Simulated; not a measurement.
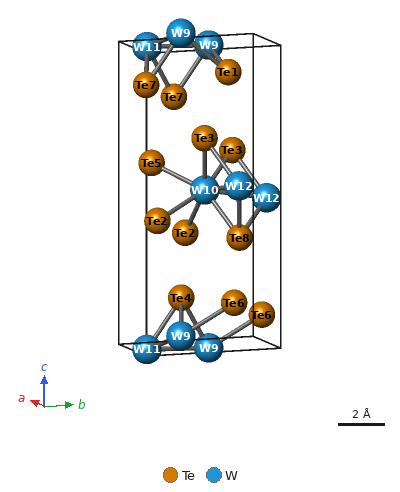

Fig. 1: The input geometry (ball-and-stick view of the cell of the calculation, seen at an oblique angle; atoms are numbered from 1 in the order of the input).

## WTe2: geometry relaxation (part 1 of 2)

WTe2 (12 atoms in the cell), computed with DFT PBE+D3(BJ), scalar-relativistic, plane waves, PAW, no spin polarisation.

The structure derives from an entry of the Crystallography Open Database. Figures and captions count atoms from 1; the log counts them from 0 in places.

### The program's output
```
Engine: dft, aarch64-unknown-linux-gnu
Pseudopotentials: kind: paw
Pseudopotential: Te, paw, valence charge 16, recommended cutoff 420 eV (normal), Te.paw
Pseudopotential: W, paw, valence charge 14, recommended cutoff 420 eV (normal), W.paw
Functional definition: PBE
  parameter kappa = 0.804
  parameter beta = 0.06672455060314922
  exchange = pbe_x(kappa = kappa, mu = beta*pi^2/3)
  correlation = pbe_c(beta = beta)
Crystal: 12 atoms, lattice volume = 290.497 Å³
Basis set: ecut = 420 eV, 5687 PW (Γ), exchange–correlation on 48×90×180 points (8 copies of the dense FFT grid, shifted against one another)
Bands: 111, of which v1, the nominal top of the filled ones, is band 92 counted from 1 (91 counted from 0)
Symmetry: 4 space group operations
Space group: Pmn21 (ITA 31), of the structure as read, at distance tolerance 6.6e-5 Å
k-points: 72 of 240 (time reversal used)
Non-local potential: Te, projectors of the file, l = 0: 2, l = 1: 2, l = 2: 2, l = 3: 2
Non-local potential: W, projectors of the file, l = 0: 3, l = 1: 2, l = 2: 2, l = 3: 1
PAW form: soft (Blöchl's): semilocal exchange-correlation on the pseudo side does not see the compensation charge
PAW one-centre angular grid: Te, 590 points (default); XC on 64 Gauss nodes
PAW one-centre angular grid: W, 590 points (default); XC on 64 Gauss nodes
Initial density: superposition of atomic densities (neutral atoms: chi_scale 0, normalization atom), corrected by the library's trained network
Initial wavefunctions: pseudopotential atomic-orbital guess
Functional: x = pbe(κ = 0.804, μ = 0.2195149727645171), c = pbe(β = 0.06672455060314922)
SCF iter   1: F=—  HF=-97386.196444 eV  |F-HF|=—  |Δ(HF+E_count)|=         —  Δρ=3.83e-3  dr2=1.81e-2  ethr=1.77e-3  ⟨swp⟩=6.4  Hψ=34319  notcnv=0  defer=25
preconditioner: auto → Kerker (q_TF=auto, 2.528 Å⁻¹)  [metal: Δε(μ)=0.019 eV  Ē_g=7.669 eV  σ=0.100 eV  W_gap=0.05  n_scr=84 (ndim 8)  ℏωp=18.5 eV  f_vac=0.009  D(μ)=3.11/eV (n_scr^D=14)]
SCF iter   2: F=—  HF=-97386.205292 eV  |F-HF|=—  |Δ(HF+E_count)|=   8.85e-3  Δρ=2.26e-3  dr2=6.16e-3  ethr=9.83e-6  ⟨swp⟩=2.0  Hψ=15430  notcnv=0  defer=34
SCF iter   3: F=—  HF=-97386.210365 eV  |F-HF|=—  |Δ(HF+E_count)|=   5.07e-3  Δρ=2.66e-4  dr2=3.65e-4  ethr=3.35e-6  ⟨swp⟩=2.0  Hψ=10362  notcnv=0  defer=34
SCF iter   4: F=—  HF=-97386.210395 eV  |F-HF|=—  |Δ(HF+E_count)|=   2.95e-5  Δρ=1.07e-4  dr2=7.02e-5  ethr=1.98e-7  ⟨swp⟩=1.9  Hψ=9417  notcnv=0  defer=34
SCF iter   5: F=—  HF=-97386.210269 eV  |F-HF|=—  |Δ(HF+E_count)|=   1.26e-4  Δρ=2.30e-5  dr2=3.52e-6  ethr=3.82e-8  ⟨swp⟩=2.0  Hψ=9821  notcnv=0  defer=34
SCF iter   6: F=—  HF=-97386.210270 eV  |F-HF|=—  |Δ(HF+E_count)|=   4.10e-7  Δρ=9.05e-6  dr2=8.06e-7  ethr=1.92e-9  ⟨swp⟩=2.0  Hψ=10449  notcnv=0  defer=34
SCF iter   7: F=—  HF=-97386.210269 eV  |F-HF|=—  |Δ(HF+E_count)|=   1.41e-8  Δρ=3.62e-6  dr2=1.40e-7  ethr=4.38e-10  ⟨swp⟩=2.0  Hψ=9855  notcnv=0  defer=34
SCF iter   8: F=-97386.210269 eV  HF=-97386.210269 eV  |F-HF|=7.47e-9  |Δ(HF+E_count)|=   7.25e-9  Δρ=1.03e-6  dr2=1.19e-8  ethr=5.43e-11  ⟨swp⟩=14.9  Hψ=55063  notcnv=0
SCF 1 converged in 8 iterations: F = -97386.210269 eV  dr2 = 1.19e-8
  greatest PAW one-centre occupation: 0.999 electrons in one spin orbital (limit 2), on the W atom at site 9 (counted from 0), in its partial waves of l = 0
relax step   1: F+E_penalty+E_count = -97386.21026948 eV  Δ(F+E_penalty+E_count) = +0.000e0 eV  max|allowed force component| = 5.198e-2 eV/Å  Δτ_max = 0.0000 Å  P = +1.222 GPa  Ω = 290.497 Å³  (8 SCF iters, dr2 threshold 1.00e-7 eV, accepted)
Crystal: 12 atoms, lattice volume = 286.706 Å³
Basis set: ecut = 420 eV, 5587 PW (Γ), exchange–correlation on 48×90×180 points (8 copies of the dense FFT grid, shifted against one another)
Initial density: handed on by an earlier stage of this run
Initial wavefunctions: those handed on with the density
iter 1 solved again at ethr=3.65e-6 eV; its pass at ethr=3.10e-3 eV (dr2=6.71e-3 eV) is discarded
SCF iter   1: F=—  HF=-97386.167493 eV  |F-HF|=—  |Δ(HF+E_count)|=         —  Δρ=1.87e-3  dr2=6.17e-3  ethr=3.65e-6  ⟨swp⟩=2.0  Hψ=39583  notcnv=0
preconditioner: auto → Kerker (q_TF=auto, 2.534 Å⁻¹)  [metal: Δε(μ)=0.027 eV  Ē_g=7.683 eV  σ=0.100 eV  W_gap=0.07  n_scr=84 (ndim 8)  ℏωp=18.6 eV  f_vac=0.006  D(μ)=3.26/eV (n_scr^D=16)]
SCF iter   2: F=—  HF=-97386.166930 eV  |F-HF|=—  |Δ(HF+E_count)|=   5.63e-4  Δρ=1.12e-3  dr2=2.43e-3  ethr=3.35e-6  ⟨swp⟩=1.0  Hψ=7992  notcnv=0
SCF iter   3: F=—  HF=-97386.166675 eV  |F-HF|=—  |Δ(HF+E_count)|=   2.54e-4  Δρ=1.20e-4  dr2=4.82e-5  ethr=1.32e-6  ⟨swp⟩=2.0  Hψ=9827  notcnv=0
SCF iter   4: F=—  HF=-97386.166566 eV  |F-HF|=—  |Δ(HF+E_count)|=   1.10e-4  Δρ=3.95e-5  dr2=9.09e-6  ethr=2.62e-8  ⟨swp⟩=2.2  Hψ=11578  notcnv=0
SCF iter   5: F=—  HF=-97386.166567 eV  |F-HF|=—  |Δ(HF+E_count)|=   1.55e-6  Δρ=1.39e-5  dr2=1.95e-6  ethr=4.94e-9  ⟨swp⟩=2.0  Hψ=10552  notcnv=0
SCF iter   6: F=—  HF=-97386.166567 eV  |F-HF|=—  |Δ(HF+E_count)|=   2.56e-7  Δρ=4.61e-6  dr2=2.93e-7  ethr=1.06e-9  ⟨swp⟩=2.0  Hψ=10122  notcnv=0
SCF iter   7: F=-97386.166567 eV  HF=-97386.166567 eV  |F-HF|=9.55e-9  |Δ(HF+E_count)|=   2.01e-9  Δρ=1.66e-6  dr2=2.02e-8  ethr=9.18e-11  ⟨swp⟩=10.7  Hψ=53791  notcnv=0
SCF 2 converged in 7 iterations: F = -97386.166567 eV  dr2 = 2.02e-8
relax step   2: F+E_penalty+E_count = -97386.16656732 eV  Δ(F+E_penalty+E_count) = +4.370e-2 eV  max|allowed force component| = 1.746e-1 eV/Å  Δτ_max = 0.0425 Å  P = +1.225 GPa  Ω = 286.706 Å³  energy of the carried Pulay correction = +8.940e-4 eV  (7 SCF iters, dr2 threshold 1.69e-7 eV, rejected (line search))
Crystal: 12 atoms, lattice volume = 289.827 Å³
Basis set: ecut = 420 eV, 5667 PW (Γ), exchange–correlation on 48×90×180 points (8 copies of the dense FFT grid, shifted against one another)
iter 1 solved again at ethr=2.11e-6 eV; its pass at ethr=3.10e-3 eV (dr2=3.87e-3 eV) is discarded
SCF iter   1: F=—  HF=-97386.207370 eV  |F-HF|=—  |Δ(HF+E_count)|=         —  Δρ=1.49e-3  dr2=3.98e-3  ethr=2.11e-6  ⟨swp⟩=2.0  Hψ=40805  notcnv=0
preconditioner: auto → LDOS  [metal: Δε(μ)=0.021 eV  Ē_g=7.670 eV  σ=0.100 eV  W_gap=0.05  n_scr=84 (ndim 8)  ℏωp=18.5 eV  f_vac=0.010  D(μ)=3.13/eV (n_scr^D=14)  β→1.0]
SCF iter   2: F=—  HF=-97386.207281 eV  |F-HF|=—  |Δ(HF+E_count)|=   8.88e-5  Δρ=5.55e-4  dr2=1.42e-3  ethr=2.11e-6  ⟨swp⟩=2.0  Hψ=14354  notcnv=0
preconditioner: auto → Kerker (q_TF=auto, 2.529 Å⁻¹)  [metal: Δε(μ)=0.024 eV  Ē_g=7.673 eV  σ=0.100 eV  W_gap=0.06  n_scr=84 (ndim 8)  ℏωp=18.5 eV  f_vac=0.010  D(μ)=3.16/eV (n_scr^D=14)  β→0.5]
SCF iter   3: F=—  HF=-97386.206831 eV  |F-HF|=—  |Δ(HF+E_count)|=   4.50e-4  Δρ=2.14e-4  dr2=9.86e-5  ethr=7.71e-7  ⟨swp⟩=2.0  Hψ=13955  notcnv=0
SCF iter   4: F=—  HF=-97386.206707 eV  |F-HF|=—  |Δ(HF+E_count)|=   1.24e-4  Δρ=5.01e-5  dr2=1.72e-5  ethr=5.36e-8  ⟨swp⟩=2.2  Hψ=12929  notcnv=0
SCF iter   5: F=—  HF=-97386.206708 eV  |F-HF|=—  |Δ(HF+E_count)|=   1.27e-6  Δρ=1.24e-5  dr2=1.28e-6  ethr=9.34e-9  ⟨swp⟩=2.0  Hψ=9926  notcnv=0
SCF iter   6: F=—  HF=-97386.206708 eV  |F-HF|=—  |Δ(HF+E_count)|=   3.35e-7  Δρ=4.64e-6  dr2=2.19e-7  ethr=6.98e-10  ⟨swp⟩=2.0  Hψ=10195  notcnv=0
SCF iter   7: F=—  HF=-97386.206708 eV  |F-HF|=—  |Δ(HF+E_count)|=   3.08e-8  Δρ=1.65e-6  dr2=3.14e-8  ethr=1.19e-10  ⟨swp⟩=2.0  Hψ=10355  notcnv=0
SCF iter   8: F=—  HF=-97386.206708 eV  |F-HF|=—  |Δ(HF+E_count)|=  2.04e-10  Δρ=5.52e-7  dr2=2.03e-9  ethr=1.71e-11  ⟨swp⟩=2.0  Hψ=10610  notcnv=0
SCF iter   9: F=—  HF=-97386.206708 eV  |F-HF|=—  |Δ(HF+E_count)|=    0.00e0  Δρ=1.68e-7  dr2=1.37e-10  ethr=1.10e-12  ⟨swp⟩=2.0  Hψ=10111  notcnv=0
SCF iter  10: F=-97386.206708 eV  HF=-97386.206708 eV  |F-HF|=0.00e0  |Δ(HF+E_count)|=  2.91e-11  Δρ=5.36e-8  dr2=1.61e-11  ethr=1.00e-12  ⟨swp⟩=7.5  Hψ=37235  notcnv=0
SCF 3 converged in 10 iterations: F = -97386.206708 eV  dr2 = 1.61e-11
relax step   3: F+E_penalty+E_count = -97386.20670843 eV  Δ(F+E_penalty+E_count) = +3.561e-3 eV  max|allowed force component| = 9.987e-3 eV/Å  Δτ_max = 0.0090 Å  P = +1.185 GPa  Ω = 289.827 Å³  energy of the carried Pulay correction = +1.571e-4 eV  (10 SCF iters, accepted)
Crystal: 12 atoms, lattice volume = 289.799 Å³
Basis set: ecut = 420 eV, 5659 PW (Γ), exchange–correlation on 48×90×180 points (8 copies of the dense FFT grid, shifted against one another)
iter 1 solved again at ethr=2.20e-8 eV; its pass at ethr=3.10e-3 eV (dr2=4.05e-5 eV) is discarded
SCF iter   1: F=—  HF=-97386.206701 eV  |F-HF|=—  |Δ(HF+E_count)|=         —  Δρ=1.14e-4  dr2=3.75e-5  ethr=2.20e-8  ⟨swp⟩=3.0  Hψ=34092  notcnv=0
preconditioner: auto → Kerker (q_TF=auto, 2.529 Å⁻¹)  [metal: Δε(μ)=0.026 eV  Ē_g=7.672 eV  σ=0.100 eV  W_gap=0.07  n_scr=84 (ndim 8)  ℏωp=18.5 eV  f_vac=0.009  D(μ)=3.16/eV (n_scr^D=14)]
SCF iter   2: F=—  HF=-97386.206565 eV  |F-HF|=—  |Δ(HF+E_count)|=   1.37e-4  Δρ=6.74e-5  dr2=1.43e-5  ethr=2.04e-8  ⟨swp⟩=1.0  Hψ=7992  notcnv=0
SCF iter   3: F=—  HF=-97386.206566 eV  |F-HF|=—  |Δ(HF+E_count)|=   1.36e-6  Δρ=7.89e-6  dr2=4.46e-7  ethr=7.76e-9  ⟨swp⟩=1.8  Hψ=8219  notcnv=0
SCF iter   4: F=—  HF=-97386.206566 eV  |F-HF|=—  |Δ(HF+E_count)|=   7.09e-8  Δρ=3.20e-6  dr2=6.45e-8  ethr=2.42e-10  ⟨swp⟩=2.0  Hψ=10013  notcnv=0
iter 5 did not close the SCF: its close was put off for the readings that it lacked (scf_convergence_deferred on its scf_iter line)
SCF iter   5: F=-97386.206566 eV  HF=-97386.206566 eV  |F-HF|=2.33e-10  |Δ(HF+E_count)|=   3.73e-9  Δρ=9.92e-7  dr2=3.95e-9  ethr=3.51e-11  ⟨swp⟩=2.0  Hψ=10561  notcnv=0
SCF iter   6: F=-97386.206566 eV  HF=-97386.206566 eV  |F-HF|=0.00e0  |Δ(HF+E_count)|=  8.00e-10  Δρ=2.90e-7  dr2=3.70e-10  ethr=2.14e-12  ⟨swp⟩=7.0  Hψ=50741  notcnv=0
SCF 4 converged in 6 iterations: F = -97386.206566 eV  dr2 = 3.70e-10
relax step   4: F+E_penalty+E_count = -97386.20656586 eV  Δ(F+E_penalty+E_count) = +1.426e-4 eV  max|allowed force component| = 6.336e-3 eV/Å  Δτ_max = 0.0021 Å  P = +1.187 GPa  Ω = 289.799 Å³  energy of the carried Pulay correction = +1.637e-4 eV  (6 SCF iters, dr2 threshold 6.69e-9 eV, accepted)
Crystal: 12 atoms, lattice volume = 289.748 Å³
Basis set: ecut = 420 eV, 5651 PW (Γ), exchange–correlation on 48×90×180 points (8 copies of the dense FFT grid, shifted against one another)
iter 1 solved again at ethr=1.91e-9 eV; its pass at ethr=3.10e-3 eV (dr2=3.51e-6 eV) is discarded
SCF iter   1: F=—  HF=-97386.206337 eV  |F-HF|=—  |Δ(HF+E_count)|=         —  Δρ=3.86e-5  dr2=3.68e-6  ethr=1.91e-9  ⟨swp⟩=3.0  Hψ=32713  notcnv=0
preconditioner: auto → Kerker (q_TF=auto, 2.529 Å⁻¹)  [metal: Δε(μ)=0.026 eV  Ē_g=7.673 eV  σ=0.100 eV  W_gap=0.06  n_scr=84 (ndim 8)  ℏωp=18.5 eV  f_vac=0.009  D(μ)=3.16/eV (n_scr^D=14)]
SCF iter   2: F=—  HF=-97386.206203 eV  |F-HF|=—  |Δ(HF+E_count)|=   1.35e-4  Δρ=2.29e-5  dr2=1.45e-6  ethr=1.91e-9  ⟨swp⟩=1.0  Hψ=7992  notcnv=0
SCF iter   3: F=—  HF=-97386.206202 eV  |F-HF|=—  |Δ(HF+E_count)|=   1.87e-7  Δρ=2.49e-6  dr2=3.81e-8  ethr=7.87e-10  ⟨swp⟩=2.0  Hψ=9417  notcnv=0
SCF iter   4: F=—  HF=-97386.206202 eV  |F-HF|=—  |Δ(HF+E_count)|=   3.41e-9  Δρ=1.04e-6  dr2=8.15e-9  ethr=2.07e-11  ⟨swp⟩=2.0  Hψ=9976  notcnv=0
iter 5 did not close the SCF: its close was put off for the readings that it lacked (scf_convergence_deferred on its scf_iter line)
SCF iter   5: F=-97386.206202 eV  HF=-97386.206202 eV  |F-HF|=4.66e-10  |Δ(HF+E_count)|=  2.76e-10  Δρ=3.91e-7  dr2=1.24e-9  ethr=4.43e-12  ⟨swp⟩=2.0  Hψ=10431  notcnv=0
SCF iter   6: F=-97386.206202 eV  HF=-97386.206202 eV  |F-HF|=1.46e-11  |Δ(HF+E_count)|=    0.00e0  Δρ=1.36e-7  dr2=1.34e-10  ethr=1.00e-12  ⟨swp⟩=6.7  Hψ=44060  notcnv=0
SCF 5 converged in 6 iterations: F = -97386.206202 eV  dr2 = 1.34e-10
relax step   5: F+E_penalty+E_count = -97386.20620232 eV  Δ(F+E_penalty+E_count) = +3.635e-4 eV  max|allowed force component| = 1.041e-3 eV/Å  Δτ_max = 0.0008 Å  P = +1.203 GPa  Ω = 289.748 Å³  energy of the carried Pulay correction = +1.758e-4 eV  (6 SCF iters, dr2 threshold 2.51e-9 eV, accepted)
Initial wavefunctions: pseudopotential atomic-orbital guess (no wavefunctions were taken with the density)
iter 1 solved again at ethr=2.02e-7 eV; its pass at ethr=3.10e-3 eV (dr2=3.72e-4 eV) is discarded
SCF iter   1: F=—  HF=-97386.206127 eV  |F-HF|=—  |Δ(HF+E_count)|=         —  Δρ=2.71e-5  dr2=5.43e-8  ethr=2.02e-7  ⟨swp⟩=3.7  Hψ=53076  notcnv=0
eigensolver tolerance schedule: the retry pair's looser diagonalisation over-reported the residual by 6844.25 of it (diagonalisation noise at 0.80 of the residual, at the tolerance the schedule requests for it); recorded, not acted on — ethr = c·dr2/N_el stays at c = 1.0e-1
SCF iter   2: F=—  HF=-97386.206014 eV  |F-HF|=—  |Δ(HF+E_count)|=   1.13e-4  Δρ=1.37e-5  dr2=1.38e-8  ethr=2.95e-11  ⟨swp⟩=4.0  Hψ=18823  notcnv=0
SCF iter   3: F=—  HF=-97386.206019 eV  |F-HF|=—  |Δ(HF+E_count)|=   5.21e-6  Δρ=1.08e-6  dr2=1.99e-10  ethr=7.48e-12  ⟨swp⟩=2.2  Hψ=9956  notcnv=0
SCF iter   4: F=—  HF=-97386.206019 eV  |F-HF|=—  |Δ(HF+E_count)|=   2.98e-8  Δρ=1.08e-7  dr2=2.98e-11  ethr=1.00e-12  ⟨swp⟩=1.1  Hψ=7999  notcnv=0
iter 5 did not close the SCF: its close was put off for the readings that it lacked (scf_convergence_deferred on its scf_iter line)
SCF iter   5: F=-97386.206019 eV  HF=-97386.206019 eV  |F-HF|=2.91e-11  |Δ(HF+E_count)|=  2.91e-11  Δρ=3.75e-8  dr2=7.61e-12  ethr=1.00e-12  ⟨swp⟩=1.0  Hψ=7992  notcnv=0
iter 6 did not close the SCF: its close was put off for the readings that it lacked (scf_convergence_deferred on its scf_iter line)
SCF iter   6: F=-97386.206019 eV  HF=-97386.206019 eV  |F-HF|=0.00e0  |Δ(HF+E_count)|=  1.46e-11  Δρ=1.15e-8  dr2=1.17e-12  ethr=1.00e-12  ⟨swp⟩=1.0  Hψ=7992  notcnv=0
iter 7 did not close the SCF: its close was put off for the readings that it lacked (scf_convergence_deferred on its scf_iter line)
SCF iter   7: F=-97386.206019 eV  HF=-97386.206019 eV  |F-HF|=2.91e-11  |Δ(HF+E_count)|=  1.46e-11  Δρ=4.75e-9  dr2=1.00e-13  ethr=1.00e-12  ⟨swp⟩=1.0  Hψ=7992  notcnv=0
iter 8 did not close the SCF: its close was put off for the readings that it lacked (scf_convergence_deferred on its scf_iter line)
SCF iter   8: F=-97386.206019 eV  HF=-97386.206019 eV  |F-HF|=0.00e0  |Δ(HF+E_count)|=  2.91e-11  Δρ=1.71e-9  dr2=1.21e-14  ethr=1.00e-12  ⟨swp⟩=1.0  Hψ=7992  notcnv=0
SCF iter   9: F=-97386.206019 eV  HF=-97386.206019 eV  |F-HF|=0.00e0  |Δ(HF+E_count)|=    0.00e0  Δρ=5.33e-10  dr2=1.18e-15  ethr=1.00e-12  ⟨swp⟩=3.9  Hψ=23861  notcnv=0
SCF 6 converged in 9 iterations: F = -97386.206019 eV  dr2 = 1.18e-15
relax step   6: F+E_penalty+E_count = -97386.20601926 eV  Δ(F+E_penalty+E_count) = +1.831e-4 eV  max|allowed force component| = 1.044e-3 eV/Å  Δτ_max = 0.0000 Å  P = +1.203 GPa  Ω = 289.748 Å³  stress off target by 3.89e-3 GPa  SCF on the basis re-selected at this cell (its energy is not comparable with the rows above)  (9 SCF iters)
```

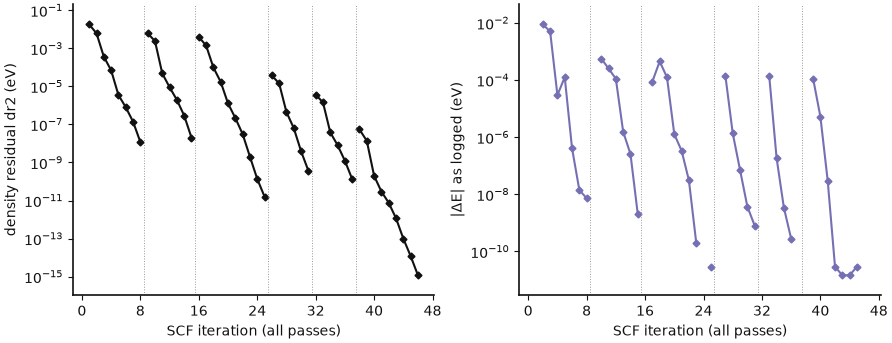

Fig. 2: Convergence of the self-consistent field: density residual dr2 and size of the energy change against the SCF iteration. The dotted lines part the SCF passes of the relaxation: geometry steps, rejected trials and re-solves on a re-selected basis. The 6 passes take 6 to 10 iterations each, 46 in all.

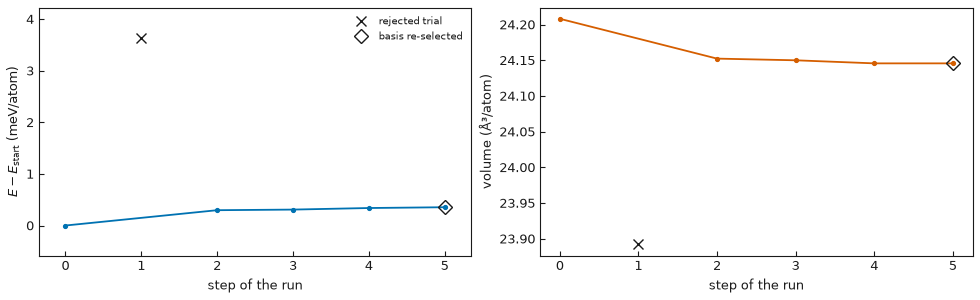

Fig. 3: Progress of the relaxation, step by step (the first geometry is step 0 here and step 1 in the log). After 4 geometry steps the energy has risen by 0.3 meV per atom. With the target pressure of 1.2 GPa, the enthalpy E + pV changes by −0.1 meV per atom. Largest force component: 0.052 eV/Å at the start, 0.001 eV/Å at the end. The pressure goes from 1.22 to 1.20 GPa. The line search rejected the trial step at point 1 (counted from 0) and went back. The largest moves relative to the cell, 0.011 Å, are those of Te3 and Te4. Largest moves by element: Te 0.011 Å, W 0.004 Å. The volume changes by −0.3 %, with a 3.478 → 3.474 Å (−0.1 %), b 6.249 → 6.255 Å (+0.1 %), c 13.366 → 13.335 Å (−0.2 %). The space group stays Pmn2_1 (No. 31). A last SCF at the same geometry on a re-selected plane-wave basis shifts the energy by +0.0 meV per atom. (Atoms are counted from 1 in the order of the input.)

```
basis re-selected at this cell: Δ(F+E_penalty+E_count) = +1.831e-4 eV, ΔP = +0.000 GPa vs the last step (what re-selecting the basis moved, of the pressure what is left beyond the Pulay correction that the steps carried, after the strain that the cell walked since its last selection, with what the two solves' SCF thresholds leave and, on support functions, any second-order correction that the steps lacked; it is no measure of the basis error at this ecutwfc). This SCF's stress stands 3.89e-3 GPa from its target on what of the cell is left free (relax.cell.stress_tol is 2.00e-2 GPa) and its largest allowed force component is 1.04e-3 eV/Å (relax.f_tol is 2.00e-3 eV/Å): within both
SCF converged after 9 iterations
Free energy (F): -97386.206019 eV
Harris-Foulkes:  -97386.206019 eV  (|F-HF|=0.00e0)
Internal energy: -97386.096299 eV  (E = F + TS)
E sigma→0 (E₀):  -97386.151159 eV
Entropy (-TS):   -0.109720 eV (-9.143 meV/atom)
Fermi energy:    13.911429 eV
--- Per-component energies (eV) ---
  E_band       = -2294.193903
  E_kinetic    = 3259.863895
  E_local      = -13001.065181  (includes V_loc(G=0)·N_el)
  E_nonlocal   = -2474.081450
  E_hartree    = 7631.531078
  E_xc         = -2067.393850
  E_vxc        = -1795.971870  (∫ρ·V_xc dr)
  E_paw        = -71553.092744  (= ΣΔE_a)
  E_vpaw       = -3545.999765  (= ΣTr[D̂ρ^β])
  E_aug_tail   = -0.001688  (compensation charges beyond the density's cutoff)
  E_ewald      = -19175.225302
  E_disp       = -6.631058  (pairwise vdW)
  E_smearing   = -0.109720  (= −TS)
  E_closure    = -0.000000  (closes the sum)
  Σ components = -97386.206019   (vs F -97386.206019, Δ=0.00e0)
--- Forces (eV/Å), atoms counted from 1 ---
  atom   1  Te     0.00000000    -0.00050197     0.00042980
  atom   2  Te    -0.00000000     0.00050197     0.00042980
  atom   3  Te     0.00000000     0.00032856     0.00071993
  atom   4  Te     0.00000000    -0.00032856     0.00071993
  atom   5  Te     0.00000000    -0.00050364    -0.00033539
  atom   6  Te    -0.00000000     0.00050364    -0.00033539
  atom   7  Te    -0.00000000     0.00028278    -0.00062101
  atom   8  Te     0.00000000    -0.00028278    -0.00062101
  atom   9  W      0.00000000     0.00088435    -0.00084978
  atom  10  W     -0.00000000    -0.00088435    -0.00084978
  atom  11  W     -0.00000000    -0.00104445     0.00065645
  atom  12  W      0.00000000     0.00104445     0.00065645
  max |Σ_I F_I| component: 9.18e-9 eV/Å
--- Stress (GPa, compression-positive) ---
        1.203894      -0.000000       0.000000
       -0.000000       1.203661      -0.000000
        0.000000      -0.000000       1.201479
  P = ⅓ Tr σ = 1.2030 GPa (12.030 kbar)
--- Band table (eV; the first three rows and the last of 72) ---
```

Run time: the PBE+D3(BJ) cell relaxation behind this (12 atoms in its input) took 3.9 min of wall time on 8 threads of Arm Neoverse V2, with a peak memory of 2.5 GiB. The command was `dft run input.yaml --threads 8 --pin off --max-ram 22528MiB --backend cpu --events-out ev --progress --plain --runs-dir out`. The host was shared with other jobs. The program was a development build.
